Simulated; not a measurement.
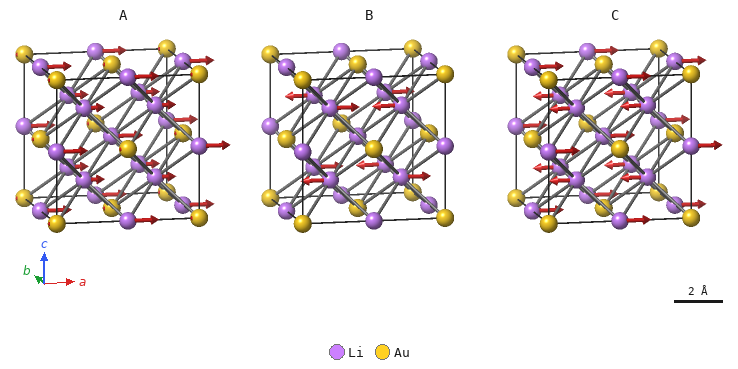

Modes of solid Li3Au, space group Fm-3m (No. 225), at the zone centre (one member of each degenerate set). The red arrows give the relative displacements of the atoms. Style: ball-and-stick. Shown: the conventional cell (4 times the calculation's cell), slightly off an axis. Lengths and directions refer to the drawn axes.

Level of theory: DFT LDA, scalar-relativistic, plane waves, PAW.

The frequencies depend somewhat on the k-mesh and the smearing.

### Give the symmetry species and the selection rules of each.

A is T₁u, infrared-active by symmetry (186 cm⁻¹). B is T₂g, Raman-active by symmetry (392 cm⁻¹). C is T₁u, infrared-active by symmetry (388 cm⁻¹). The crystal has a centre of inversion, so no mode is both. In a metal the free carriers screen the infrared response.

A run of the LDA phonon calculation behind this took 58 s (wall time) on one thread of Arm Neoverse V1, with a peak memory of 0.73 GiB. The host was shared, so the time is rough. The program was a development build.
